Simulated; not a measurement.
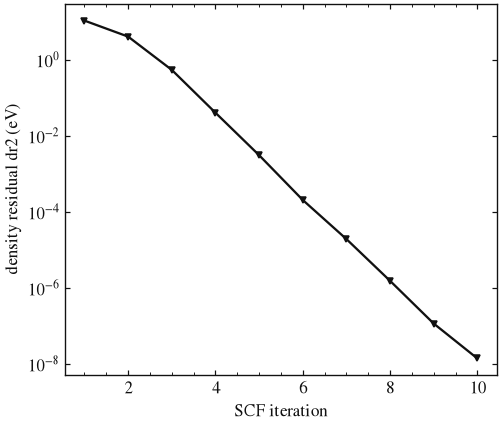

The plot shows the SCF iterations of a calculation: density residual dr2.

PtSeS (3 atoms in the cell), run with an electronic-structure code.

```
crystal:
  lattice:
    - [3.6643978354, 2.9e-09, 0.0]
    - [-1.8321989202, 3.1734616136, 0.0]
    - [0.0, 0.0, 6.2917398905]
  atoms:
    - { symbol: Pt, position: [0.3333333333, 0.6666666667, 0.0069141511] }
    - { symbol: Se, position: [0.0, 0.0, 0.7949119295] }
    - { symbol: S, position: [0.6666666667, 0.3333333333, 0.1981739094] }
basis:
  ecutwfc: 420
kpoints:
  mp_grid: { grid: [12, 12, 4] }
hamiltonian:
  xc: pbe
  hubbard: { sites: [{ species: Pt, l: d, u_eff: 40.0 }] }
scf:
  occupations: { method: gaussian, width: 0.02 }
  max_iter: 60
output:
  forces: true
  eigenvalues: true
  stress: true
```

Run as:
```bash
dft run input.yaml --threads 1 --pin off --max-ram 2560MiB --backend cpu --events-out ev --progress --plain --runs-dir out
```

Question: Was self-consistency reached?

Answer: Converged, in 10 iterations. The residual falls at every step. From the first spectrum the program read the system as a metal and chose the LDOS preconditioner.

Question: Is anything amiss with this input?

Answer: The input holds a fault (an enormous or negative U). The SCF closed all the same, which doesn't make the results meaningful for the real system.

Time and hardware: the run behind this (3 atoms in its input) took 12 s on one thread of Intel Xeon 6975P-C (Granite Rapids), with a peak memory of 0.52 GiB. The host was shared with other jobs. The program was a development build.
